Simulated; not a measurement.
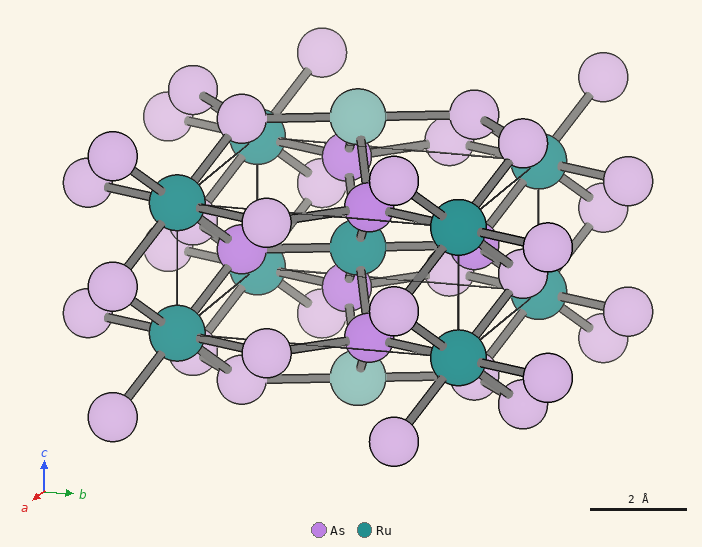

This ball-and-stick model is shown slightly off an axis. The conventional unit cell is outlined; an atom on or near a face, edge or corner is repeated at each equivalent position. Outside the box, the atoms bonded to those within are drawn, in fainter colours.

As2Ru, space group Pnnm (No. 58), a = 5.436 Å, b = 6.203 Å, c = 2.840 Å, α = 90.00°, β = 90.00°, γ = 90.00°. Origin of the cell: a structure listed in the Materials Project. The cell was then strained or its atoms displaced on purpose. It was run through an electronic-structure code as a DFT input.

This one geometry was computed with an electronic-structure code (DFT, plane waves, PAW) at three levels of theory: PBE, HSE06 and r2SCAN. It was relaxed with r2SCAN and then strained.

Which level gives the highest pressure at this volume, and what does that say about its equilibrium volume?

Highest: PBE (12.0 GPa), which points to the largest equilibrium volume. Lowest, with the smallest volume: HSE06 (5.5 GPa). Levels within 0.5 GPa of each other can't be told apart.

How does the band gap change with the level of theory?

PBE: a gap of 0.42 eV, indirect; r2SCAN: a gap of 0.60 eV, indirect; HSE06: a gap of 0.96 eV, indirect.

Collect the results in a table.

| level | cutoff (eV) | k-mesh of the run's cell | gap (eV) | pressure (GPa) |
| --- | --- | --- | --- | --- |
| PBE | 420 | 6×4×8 | 0.42 | 12.0 |
| HSE06 | 420 | 4×2×6 | 0.96 | 5.5 |
| r2SCAN | 500 | 6×4×8 | 0.60 | 9.0 |

Gaps are taken on the k-mesh, the band path or extra points of each run.

Wall times with 6 atoms in the input: PBE single point, 2.8 s; r2SCAN single point, 5.1 s; HSE06 single point, 55 s. They ran on 4 threads of Intel Xeon 6975P-C (Granite Rapids). Launch command: `dft run input.yaml --threads 4 --pin off --max-ram 4608MiB --backend cpu --events-out ev --progress --plain --runs-dir out`. This isn't a like-for-like benchmark. The hosts were shared, and the program was a development build.
